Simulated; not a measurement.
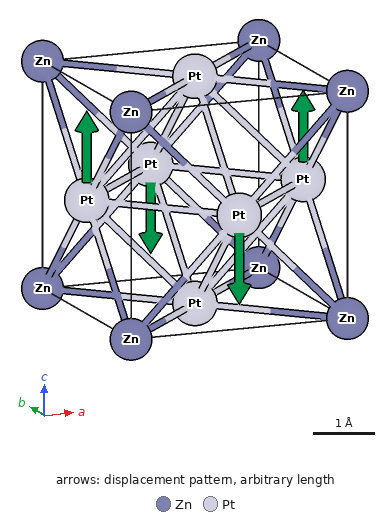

One vibrational mode of a crystal of ZnPt3 at the zone centre. The green arrows give the relative displacements of the atoms. Style: ball-and-stick. Shown: the cell of the calculation, slightly off an axis.

These are results of DFT LDA, scalar-relativistic, plane waves, PAW, not measurements.

Input
```yaml
crystal:
  lattice:
    - [3.8491508068, 0.0, 0.0]
    - [0.0, 3.8491508068, 0.0]
    - [0.0, 0.0, 3.8491508068]
  atoms:
    - { symbol: Zn, position: [0.0, 0.0, 0.0] }
    - { symbol: Pt, position: [0.0, 0.5, 0.5] }
    - { symbol: Pt, position: [0.5, 0.0, 0.5] }
    - { symbol: Pt, position: [0.5, 0.5, 0.0] }
basis:
  ecutwfc: 420
kpoints:
  mp_grid: { grid: [12, 12, 12] }
hamiltonian:
  xc: lda
scf:
  occupations: { method: fermi_dirac, width: 0.15 }
output:
  eigenvalues: true
phonons:
  method: dfpt
  eigenvectors: true
```

Launched with:
```bash
dft run input.yaml --threads 1 --pin off --max-ram 3072MiB --backend cpu --events-out ev --progress --plain --runs-dir out
```

The frequencies depend somewhat on the k-mesh and the smearing.

### Give the symmetry, activity and frequency of this mode.

This is the T₂u mode (triply degenerate; one member of the set is drawn) at 3.36 THz, the lowest optical level, silent by symmetry (neither infrared- nor Raman-active). The Zn atoms stay at rest; atoms of one kind move against one another, with no net shift of their sublattice.

Time and hardware: a run of the LDA phonon calculation behind this took 8.1 min of wall time on one thread of Arm Neoverse V2, with a peak memory of 1.9 GiB. The host was shared, and the program was a development build.
